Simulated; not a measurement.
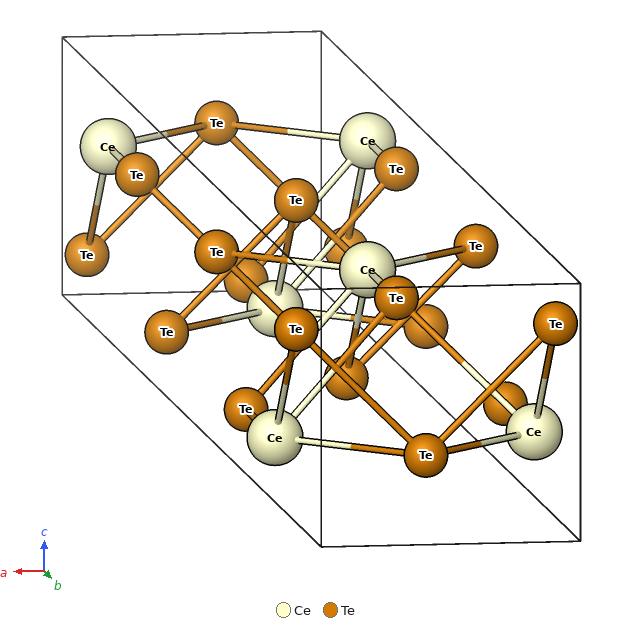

A ball-and-stick rendering, viewed along [111]. One conventional unit cell is framed, with atoms on its boundary repeated.

The cell is given by a = 4.440 Å, b = 29.497 Å, c = 4.415 Å, α = 90.00°, β = 90.00°, γ = 90.00°.

The composition is CeTe3.

**Identify the Bravais lattice.**

Base-centred orthorhombic.

**Describe the connectivity.**

The contacts within bonding distance build CeTe3 layers parallel to (010).

Origin of the cell: a structure based on an entry of the Crystallography Open Database. It was relaxed at fixed volume with DFT PBE, scalar-relativistic, plane waves, PAW.

Cost: the PBE fixed-volume relaxation behind this took 3.1 min of wall time on 4 threads of Intel Xeon Platinum 8375C (Ice Lake). Shared host; development build.
